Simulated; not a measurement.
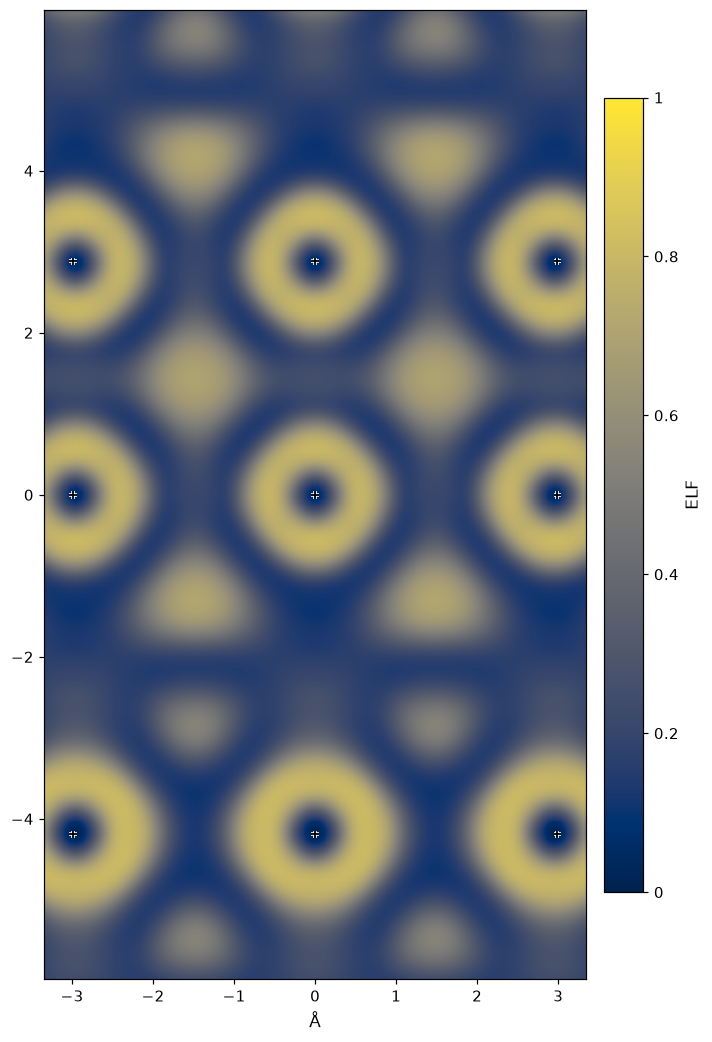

The ELF on a plane through atoms (crosses mark nuclei in the plane).

Theory: DFT PBE, scalar-relativistic, plane waves, PAW.

Candidates:
A. Mo (slab), a = 4.47 Å, b = 4.47 Å, c = 20.47 Å, α = 90.00°, β = 90.00°, γ = 120.00°. Computed without spin polarisation.
B. NbN, a = 2.99 Å, b = 2.99 Å, c = 11.26 Å, α = 90.00°, β = 90.00°, γ = 120.00°. Space group P6₃/mmc; a structure from a database of computed crystals, not necessarily the ambient phase.
C. Ca, a = 5.52 Å, b = 5.52 Å, c = 5.52 Å, α = 90.00°, β = 90.00°, γ = 90.00°. Space group Fm-3m.

**Which candidate gave the map?**

Candidate B: NbN on the (010) plane of the conventional cell, which holds Nb and N. Nb–Nb (2.88 Å): the ELF is about 0.25 at the midpoint (no localised pair shows between them). Nb–Nb (2.99 Å): the ELF is about 0.20 at the midpoint (no localised pair shows between them).

Timing: 3 timed runs behind this took 3.5 s to 2.6 min of wall time each, on 1 to 2 threads of various AMD EPYC, Arm Neoverse and Intel Xeon processors. The hosts were shared with other jobs. The program was a development build.
